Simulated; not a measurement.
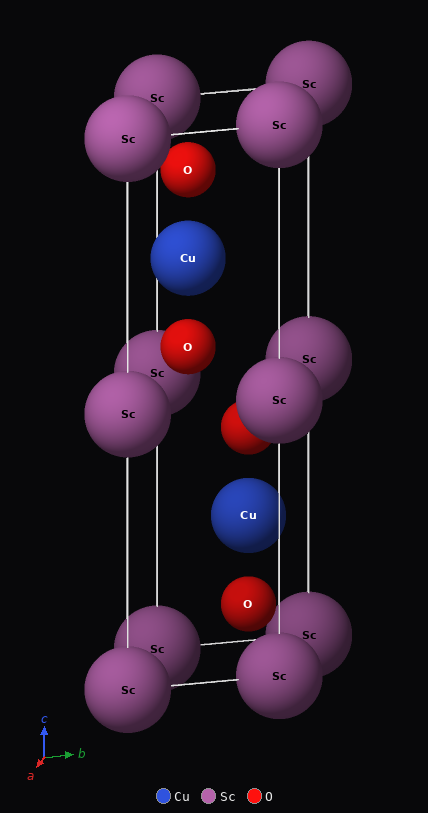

The image is a spheres-only drawing of a crystal, viewed slightly off an axis. The simulation cell is outlined; an atom on or near a face, edge or corner is repeated at each equivalent position.

```xyz
8
Lattice="3.1899 0.0000 0.0000 -1.5950 2.7626 0.0000 0.0000 0.0000 11.3148" Properties=species:S:1:pos:R:3 pbc="T T T"
Cu   -0.0002    1.8419    2.8287
Cu    1.5948    0.9208    8.4861
Sc    0.0000    0.0000    0.0000
Sc    0.0000    0.0000    5.6574
O    -0.0002    1.8419    1.0119
O     1.5948    0.9208    6.6693
O    -0.0002    1.8419    4.6455
O     1.5949    0.9211   10.3029
```

The numbers come from DFT, PAW plane waves, r2SCAN, using plane-wave cutoff 500 eV, k-points on a 9×9×3 grid, Fermi-Dirac smearing of 0.02 eV, no spin polarisation.

Question: List the Bader charges.

Answer: Sc +2.09 e; Cu +0.58 e; O -1.34 e.

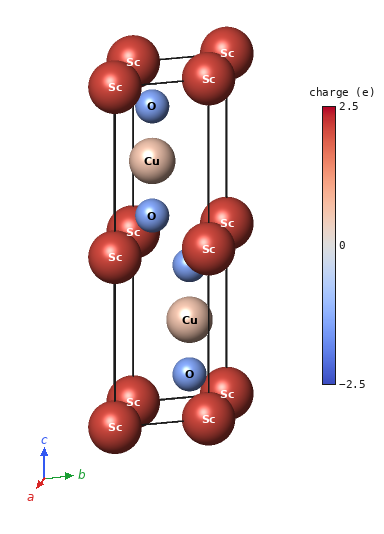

The atoms coloured by those charges.

Note that this is a measured structure from the Crystallography Open Database, scaled to 97.6 % of the listed volume, and that it hasn't been relaxed. The program was used for an electronic-structure calculation on it.

Cost: the run behind this (8 atoms in its input) took 84 s of wall time on one thread (processor not recorded). The program was a development build.
